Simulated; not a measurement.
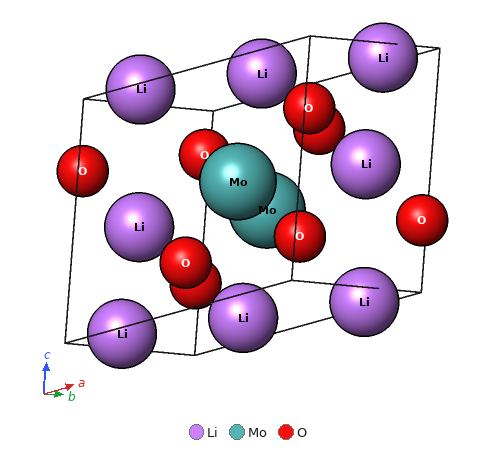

We look at a spheres-only model of the crystal from a general direction. Thin lines show the simulation cell, with boundary atoms drawn in all their periodic places.

Full input:
```yaml
crystal:
  lattice:
    - [4.9196084504, -0.0025856411, -0.0034401569]
    - [2.2441042385, 4.3822762282, -0.0016328632]
    - [1.6729529239, -0.0614056006, 4.9156200138]
  atoms:
    - { symbol: Li, position: [0.8606850745, 0.8062284104, 0.9875707867] }
    - { symbol: Li, position: [0.1393149255, 0.1937715896, 0.0124292133] }
    - { symbol: Li, position: [0.5, 0.5, 0.0] }
    - { symbol: Li, position: [0.0, 0.5, 0.5] }
    - { symbol: Mo, position: [0.3576501913, 0.861084445, 0.4967465409] }
    - { symbol: Mo, position: [0.6423498087, 0.138915555, 0.5032534591] }
    - { symbol: O, position: [0.9356773601, 0.1446286375, 0.7284132911] }
    - { symbol: O, position: [0.0643226399, 0.8553713625, 0.2715867089] }
    - { symbol: O, position: [0.2752793063, 0.4940360665, 0.7244820927] }
    - { symbol: O, position: [0.41208729, 0.1770614335, 0.2323957022] }
    - { symbol: O, position: [0.58791271, 0.8229385665, 0.7676042978] }
    - { symbol: O, position: [0.7247206937, 0.5059639335, 0.2755179073] }
kpoints:
  mp_grid: { grid: [8, 6, 6] }
  band_path:
    path:
      - [0.0, 0.0, 0.0]
      - [0.0, 0.0, 0.5]
      - [0.0, 0.5, 0.0]
      - [-0.5, 0.0, 0.0]
      - [-0.5, -0.5, -0.5]
      - [-0.5, -0.5, 0.0]
      - [-0.5, 0.0, -0.5]
      - [0.0, -0.5, 0.5]
    npoints: 1
hamiltonian:
  xc: r2scan
  dispersion: rvv10
scf:
  occupations: { method: fermi_dirac, width: 0.03 }
  n_extra_bands: 7
output:
  forces: true
  stress: true
  eigenvalues: true
```
Run as:
```sh
dft run input.yaml --threads 4 --pin off --max-ram 4608MiB --backend cpu --events-out ev --progress --plain --runs-dir out
```

Electronic-structure method: DFT, r2SCAN+rVV10, plane waves, PAW. Parameters: a plane-wave cutoff of 500 eV, an 8×6×6 k-point grid, Fermi-Dirac smearing of 0.03 eV, no spin polarisation.

### Metal or not?

A semiconductor at this level, with a gap of 0.22 eV, indirect; the smallest direct gap is 0.36 eV.

### Would the cell expand or shrink if it could?

The computed pressure is 0.0 GPa, close to zero.

The structure was taken from a structure listed in the Materials Project. Earlier steps of the study may have refined or changed the cell and positions. A calculation with the program used it as input.

Timing: the r2SCAN+rVV10 single point behind this (12 atoms in its input) took 30 s (wall time) on 4 threads of Arm Neoverse V2, with a peak memory of 1.2 GiB. The host was shared, and the program was a development build.
